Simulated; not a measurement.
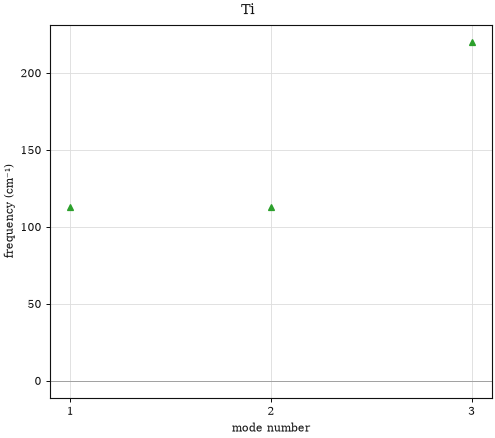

Plotted: zone-centre optical phonon frequencies (the three acoustic modes are left out) for Ti, space group P6_3/mmc (No. 194).

The given structure:
```cif
data_structure
_symmetry_space_group_name_H-M 'P 1'
_symmetry_Int_Tables_number 1
_cell_length_a 2.8983
_cell_length_b 2.8983
_cell_length_c 4.6015
_cell_angle_alpha 90.000
_cell_angle_beta 90.000
_cell_angle_gamma 120.000
_cell_volume 33.48
loop_
_atom_site_label
_atom_site_type_symbol
_atom_site_fract_x
_atom_site_fract_y
_atom_site_fract_z
_atom_site_occupancy
Ti1 Ti 0.33333 0.66667 0.25000 1
Ti2 Ti 0.66667 0.33333 0.75000 1
```

Calculation: harmonic phonon frequencies at the zone centre with atoms at rest in the given cell, without the long-range term of polar modes, the three translations left out, imaginary frequencies are negative; plane waves with PAW datasets, Γ-centred k mesh. Level: PBE, no spin polarisation.

- wave cutoff: 420 eV
- k mesh: 18×18×10
- occupations: Fermi–Dirac
- smearing width: 0.15 eV
- pressure: 5 GPa
- phonon method: linear response

This calculation gives: highest mode 220.2 cm⁻¹ and lowest optical mode 112.9 cm⁻¹.

Now the cell is expanded by 6.4 % in volume, to 17.81 Å³/atom, with its shape relaxed. Predict the effect.

The highest mode falls from 220.2 to 184.5 cm⁻¹ (−16 %) and the lowest optical mode rises from 112.9 to 114.7 cm⁻¹ (+1.6 %). The shift of the highest mode amounts to a Grüneisen parameter of 2.84.

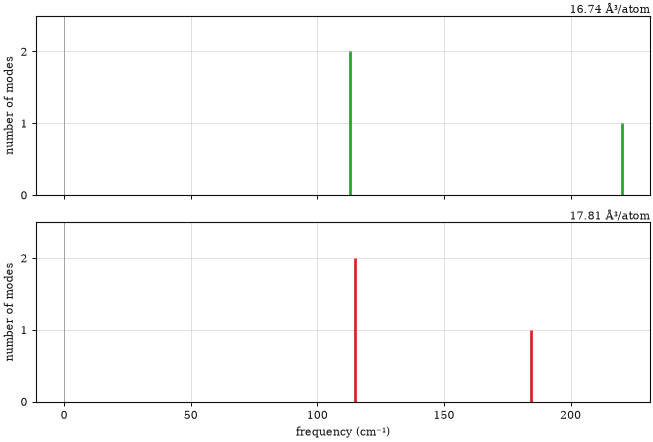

The two results together.

For both, limits of the calculation: metal sensitive to the k mesh.

Timing: of two timed runs behind this (PBE phonon), the shorter needed 51 s of wall time and the longer 64 s, on one thread of Intel Xeon Platinum 8375C (Ice Lake). Launch command: `dft run input.yaml --threads 1 --pin off --max-ram 3072MiB --backend cpu --events-out ev --progress --plain --runs-dir out`. The hosts were shared, so the times are rough. The program was a development build.
